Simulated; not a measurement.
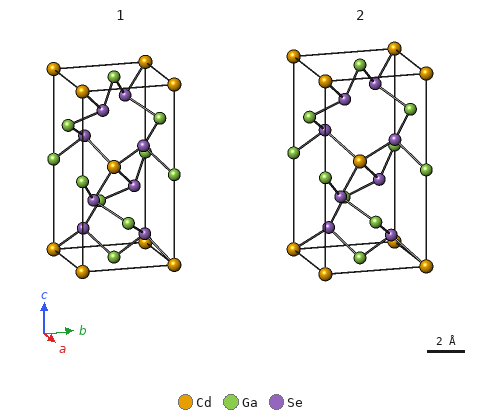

Two geometries of solid CdGa2Se4 (set up in I-4) (coarse preliminary run), drawn at one scale. One is the start of a relaxation, the other its converged end. Style: ball-and-stick. Shown: the conventional cell (2 times the calculation's cell), slightly off an axis. Lengths and directions refer to the drawn axes.

Theory: DFT PBE, scalar-relativistic, plane waves, PAW. Settings: plane-wave cutoff 420 eV; k-point mesh 6 × 6 × 6; occupations gaussian; smearing width 0.1 eV; no spin polarisation; cell and atoms relaxed; force threshold 0.05 eV/Å; at most 80 steps.

### Which one is relaxed?

Structure 2 is the relaxed one. The largest moves relative to the cell, 0.23 Å, are those of Se atoms. Cd and Ga stay in place. The drawn cell changes as follows: a = b 5.317 → 5.845 Å (+9.9 %), c 10.286 → 11.003 Å (+7.0 %); the volume changes by +29.3 %. Near-neighbour distances that change, for instance: Se–Se 3.278 → 4.039 Å, Se–Se 3.171 → 3.774 Å, Cd–Se 2.477 → 2.680 Å, Ga–Se 2.345 → 2.452 Å. Among the angles between lasting bonds that change: Ga–Se–Ga 102.9° → 109.7°, Se–Ga–Se 126.0° → 119.7°, Se–Cd–Se 106.1° → 111.0°. The space group stays I-4 (No. 82). After 5 accepted moves (6 points after the start) the energy has fallen by 1.704 eV per cell of the calculation. The largest force component goes from 0.41 to 0.0081 eV/Å. Pressure: 16.38 GPa at the start and 0.17 GPa at the end. The SCF was repeated once at an unchanged geometry on a basis and grid sized afresh for the cell, which shifted the energy by 17.4 meV per cell of the calculation at most. Cost: 73 s on 4 threads of Arm Neoverse V2, with other jobs on the host, peak memory 0.79 GiB.
